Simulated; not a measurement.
Consider Ga2AsP (slab).

```yaml
crystal:
  lattice:
    - [3.92216, 0.00000, 0.00000]
    - [-1.96108, 3.39669, 0.00000]
    - [0.00000, 0.00000, 25.36973]
  atoms:
    - { symbol: Ga, position: [0.66667, 0.33333, 0.29563] }
    - { symbol: P, position: [0.00000, 0.00000, 0.32523] }
    - { symbol: Ga, position: [0.00000, 0.00000, 0.41809] }
    - { symbol: As, position: [0.33333, 0.66667, 0.45176] }
    - { symbol: Ga, position: [0.33333, 0.66667, 0.54824] }
    - { symbol: P, position: [0.66667, 0.33333, 0.57784] }
    - { symbol: Ga, position: [0.66667, 0.33333, 0.67070] }
    - { symbol: As, position: [0.00000, 0.00000, 0.70437] }
```

Not relaxed (largest force component 0.7 eV/Å).

Computed with DFT PBEsol, scalar-relativistic, plane waves, PAW.

Q: What will maps of the valence pseudo-density and electron localisation function show?

A: Ga–P (2.36 Å): ρ at the midpoint is about 0.51 e/Å³; the ELF peaks at about 0.90 in the valence shell of P, 0.7 Å from its nucleus, and is about 0.70 at the midpoint.

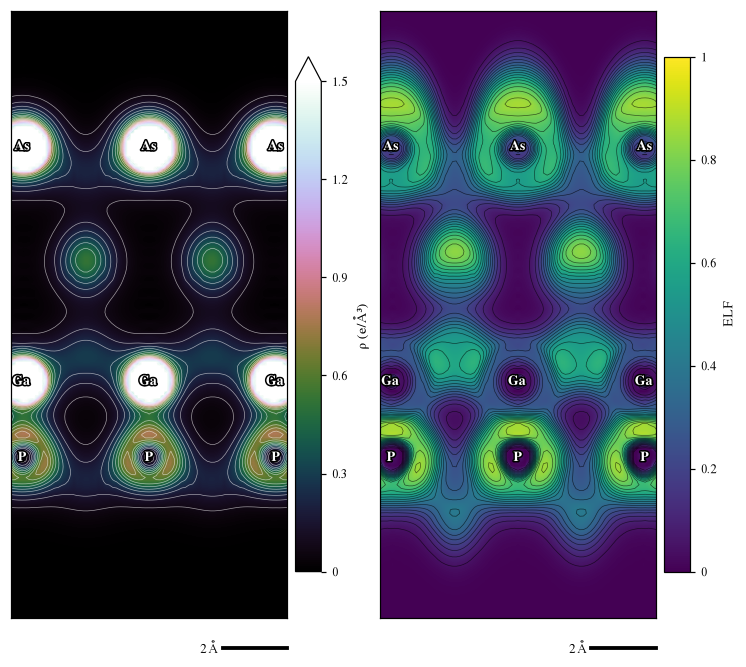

Computed valence pseudo-density and electron localisation function on the (11̄0) plane of the calculation cell, a cut from vacuum to vacuum, in this order. 

Core electrons are frozen (PAW), and the valence fields are smoothed inside the atomic spheres.

Run time: the PBEsol single point behind this (8 atoms in its input) took 30 s of wall time on one thread of Arm Neoverse V2, with a peak memory of 0.57 GiB. The command was `dft run input.yaml --threads 1 --pin off --max-ram 2560MiB --backend cpu --events-out ev --progress --plain --runs-dir out`. The host was shared with other jobs. The program was a development build.
